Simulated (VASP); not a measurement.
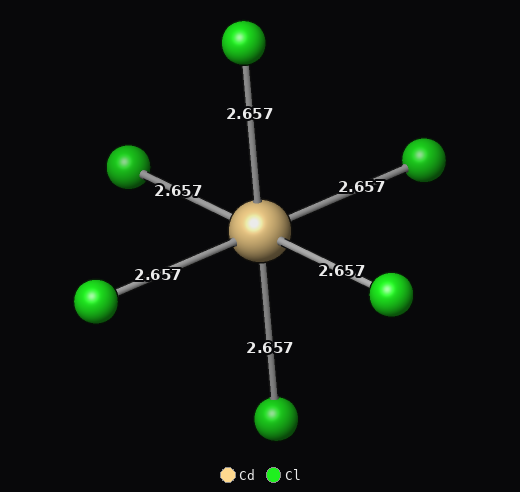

The surroundings of site Cd1 (at 0.000, 0.000, 0.000) in CdCl₂ (R-3m), with bond lengths in Å.

The cell is taken from an entry of the Crystallography Open Database, as set up for an electronic-structure calculation.

```
Cd Cl
1.0
     3.85000    0.00000    0.00000
    -1.92500    3.33420    0.00000
     0.00000    0.00000   17.46000
Cd Cl
3 6
Direct
  0.00000 0.00000 0.00000
  0.66667 0.33333 0.33333
  0.33333 0.66667 0.66667
  0.00000 0.00000 0.75000
  0.33333 0.66667 0.91667
  0.66667 0.33333 0.08333
  0.00000 0.00000 0.25000
  0.33333 0.66667 0.41667
  0.66667 0.33333 0.58333
```

Bond valence s = exp((R0 − d)/b), R0 fitted to published crystal structures with b = 0.37 Å; R0 in Å: Cd2+–Cl 2.242.

### Calculate the bond-valence sum of Cd1 from the bonds drawn.

6 × 0.326 = 1.95 v.u., against a formal valence of 2: a close match.

### And over the whole structure?

| site | x, y, z | formal valence | bond-valence sum | difference |
| --- | --- | --- | --- | --- |
| Cd1 | 0.000, 0.000, 0.000 | +2 | 1.97 | -0.03 |
| Cl1 | 0.000, 0.000, 0.750 | −1 | 0.99 | -0.01 |

These sums include all anions within 5 Å. The global instability index (root mean square of the differences over all atoms) is 0.02 v.u.: little strain. The cell was not relaxed for this table, and a volume that is off by a few per cent shifts all sums together.

Cost: the PBE single point behind this (3 atoms in its input) needed 4.3 min (wall time) on one MPI rank of Intel Xeon Platinum 8375C (Ice Lake). Command: `mpirun -np 1 vasp_std > vasp.out`. The host was shared with other jobs, which can slow a run.
